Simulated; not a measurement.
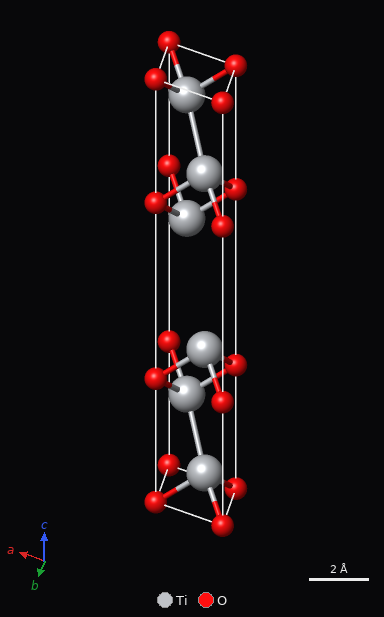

We look at a ball-and-stick model of the crystal from a general direction. The conventional unit cell is drawn as a box.

Ti2O, space group P-3m1 (No. 164), a = 2.95 Å, b = 2.95 Å, c = 16.17 Å, α = 90.00°, β = 90.00°, γ = 120.00°.

The numbers come from DFT PBEsol, scalar-relativistic, plane waves, PAW, using plane waves up to 420 eV, k-points about 0.14 Å⁻¹ apart, Gaussian smearing of 0.15 eV, no spin polarisation.

**How large a gap does the method give, if there is one?**

No gap: in this calculation bands cross the Fermi level.

**State the hydrostatic pressure.**

The computed pressure is -3.4 GPa (stretched: it would shrink). The stress isn't hydrostatic: its largest component is 4.4 GPa in size.

The cell started as a structure as deposited in the Crystallography Open Database. The crystal was then opened or pressed together across a cut. It was run through an electronic-structure code as a DFT input.

Run time: the PBEsol single point behind this (9 atoms in its input) took 40 s of wall time on 2 threads of Arm Neoverse V1, with a peak memory of 0.83 GiB. The host was shared, so the time is rough. The program was a development build.
